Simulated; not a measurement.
Read the following structure.

```yaml
crystal:
  lattice:
    - [3.90929, 0.00000, 0.00000]
    - [0.00000, 3.90929, 0.00000]
    - [0.00000, 0.00000, 5.52212]
  atoms:
    - { symbol: Zn, position: [0.00000, 0.50000, 0.76306] }
    - { symbol: Zn, position: [0.50000, 0.00000, 0.23694] }
    - { symbol: Se, position: [0.52053, 0.50000, 0.48920] }
    - { symbol: S, position: [0.00000, 0.00000, 0.00000] }
```

Characterise the structure given above.

Answer. Chemical formula Zn2SeS. The atoms follow space group Pm (No. 6); the Bravais lattice is primitive monoclinic. One cell contains 2 Zn, 1 Se, 1 S, 4 atoms in all. The neighbours of Zn are two Se and two S in a distorted tetrahedral arrangement (2.40 to 2.54 Å to Se, 2.35 Å to S). Se bonds to four Zn in a tetrahedral arrangement at 2.40 to 2.54 Å. S bonds to four Zn in a tetrahedral arrangement at 2.35 Å. The bonds build a three-dimensional framework.

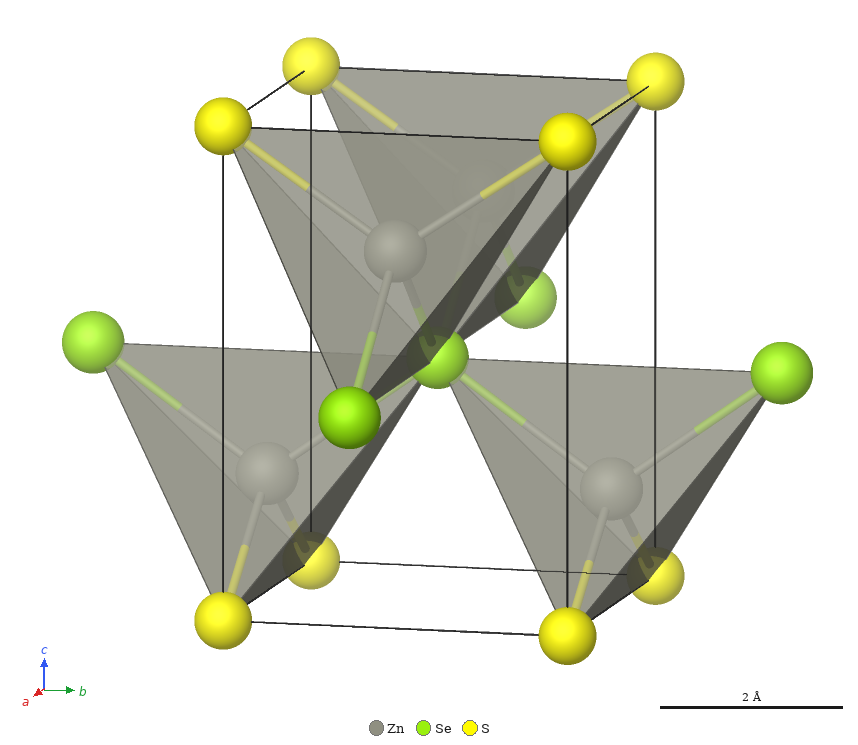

This polyhedral model is shown slightly off an axis. The outline marks the conventional unit cell. Some neighbours outside the box are added. Colours: zinc grey, selenium green, sulfur yellow.

Source of the structure: a structure listed in the Materials Project. The cell was then strained or its atoms displaced on purpose. It went into a calculation with the program.

Run time: the PBEsol single point behind this (4 atoms in its input) took 38 s of wall time on one thread (processor not recorded). Launch command: `dft run input.yaml --threads 1 --pin off --max-ram 1228MiB --backend cpu --events-out ev --progress --plain --runs-dir out`. The program was a development build.
